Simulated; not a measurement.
System: LiPt, space group P-6m2 (No. 187).

Structure:
```cif
data_structure
_symmetry_space_group_name_H-M 'P 1'
_symmetry_Int_Tables_number 1
_cell_length_a 2.7280
_cell_length_b 2.7280
_cell_length_c 4.2260
_cell_angle_alpha 90.000
_cell_angle_beta 90.000
_cell_angle_gamma 120.000
_cell_volume 27.24
loop_
_atom_site_label
_atom_site_type_symbol
_atom_site_fract_x
_atom_site_fract_y
_atom_site_fract_z
_atom_site_occupancy
Li1 Li 0.00000 0.00000 0.50000 1
Pt1 Pt 0.66667 0.33333 0.00000 1
```

How it was computed, with an electronic-structure code: volume and cell lengths of one structure relaxed by several density functionals; plane waves with PAW datasets, Γ-centred k mesh. All runs: no spin polarisation.

| setting | value |
| --- | --- |
| occupations | Gaussian |
| smearing width | 0.1 eV |

The space group named is that of the starting cell.

Describe the result: the volume by functional. The cases: PBEsol; PBE; PBE+D3(BJ).

PBE+D3(BJ) gives 13.216 Å³/atom, PBEsol 13.470 Å³/atom and PBE 13.948 Å³/atom.

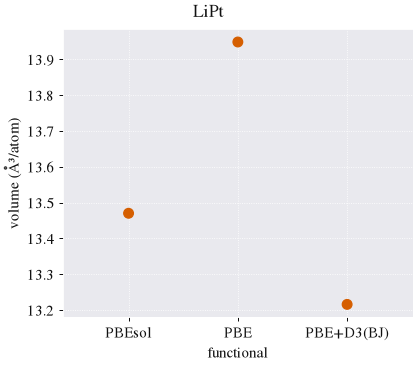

Time and hardware: 3 of the runs behind this (inputs of 2 atoms) took 46 to 57 s of wall time each, on one thread of Arm Neoverse V1 (where recorded). Some hosts were shared, and the program was a development build.
